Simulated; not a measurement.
Given this structure:

```yaml
crystal:
  lattice:
    - [3.02662, 0.00000, 0.00000]
    - [0.00000, 3.27350, 0.00000]
    - [0.00000, 0.00000, 4.69776]
  atoms:
    - { symbol: Ni, position: [0.50000, 0.50000, 0.34422] }
    - { symbol: Ni, position: [0.00000, 0.00000, 0.65578] }
    - { symbol: Si, position: [0.50000, 0.50000, 0.84230] }
    - { symbol: Si, position: [0.00000, 0.00000, 0.15770] }
```

Give a crystallographic description of this input.

The formula is SiNi. The lattice is primitive orthorhombic and the space group Pmmn (No. 59). One cell contains 2 Si, 2 Ni, 4 atoms in all. The neighbours of Ni are six Si at 2.34 to 2.40 Å. The neighbours of Si are six Ni at 2.34 to 2.40 Å. Some metal-metal contacts may not be counted. The bonds build a three-dimensional framework.

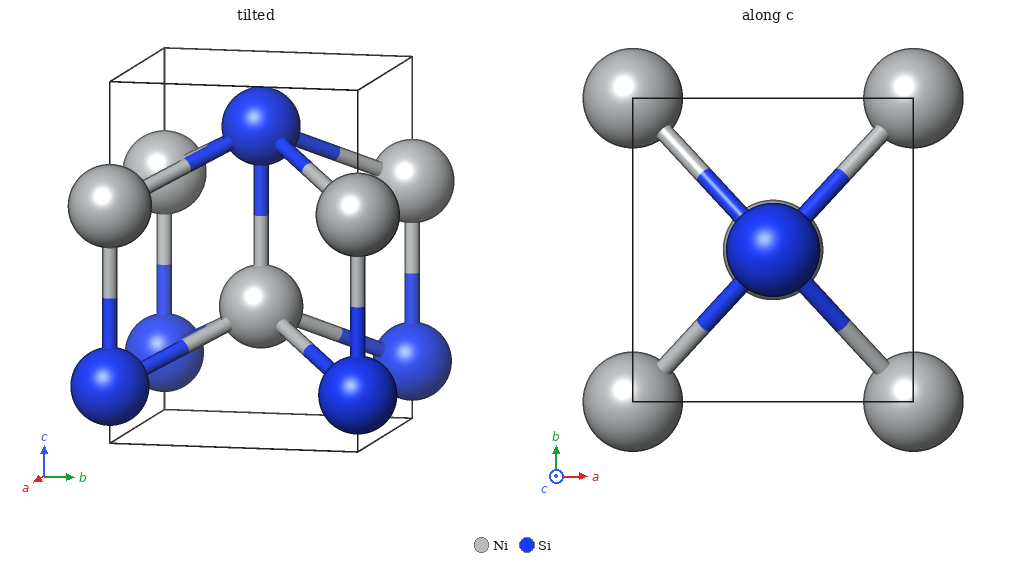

This ball-and-stick model is shown slightly off an axis and along the c axis. The wireframe shows the conventional unit cell.

The cell started as a structure as deposited in the Crystallography Open Database. Earlier steps of the study may have refined or changed the cell and positions. It was the input of a calculation with the program.

The run behind this (4 atoms in its input) took 1.7 s of wall time on 2 threads (processor not recorded). The program was a development build.
